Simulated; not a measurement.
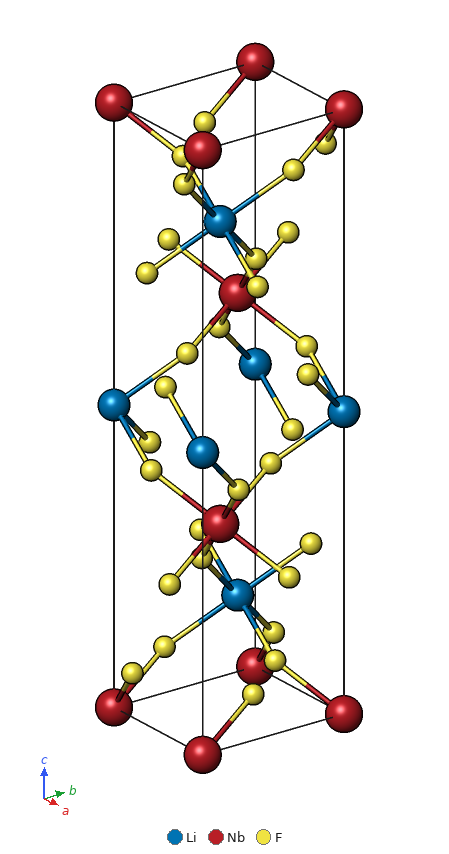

A ball-and-stick rendering, viewed slightly off an axis. The outline marks the conventional unit cell.

Size of the cell: a = 5.115 Å, b = 5.115 Å, c = 13.671 Å, α = 90.00°, β = 90.00°, γ = 120.00°.

A stick is drawn for F–Li up to 2.41 Å, F–Nb up to 2.43 Å (cut-off distances).

The composition is LiNbF6.

**State the lattice type.**

Rhombohedral (trigonal R) lattice; the crystal system is trigonal.

**How many neighbours does F have, and of what kind?**

Each F has one Li and one Nb in a bent arrangement (about 2.0 Å to Li, 1.9 Å to Nb).

**Which atoms are bonded to Nb?**

Six F in an octahedral arrangement at about 1.9 Å.

**Does the bonding give isolated units, chains, sheets or a framework?**

With all bonds counted the structure is a three-dimensional framework. Leaving out the bonds to Li, what remains is separate NbF6 groups.

The model was built from a structure listed in the Materials Project. Earlier steps of the study may have refined or changed the cell and positions. A calculation with the program used it as input.

At this level of theory the cell isn't at rest (force components up to 0.7 eV/Å), so its distances can differ from those at equilibrium, the more so the softer the solid.

The PBEsol single point behind this (16 atoms in its input) took 3.1 s (wall time) on 4 threads (processor not recorded). Launch command: `dft run input.yaml --threads 4 --pin off --max-ram 5120MiB --backend cpu --events-out ev --progress --plain --runs-dir out`. The program was a development build.
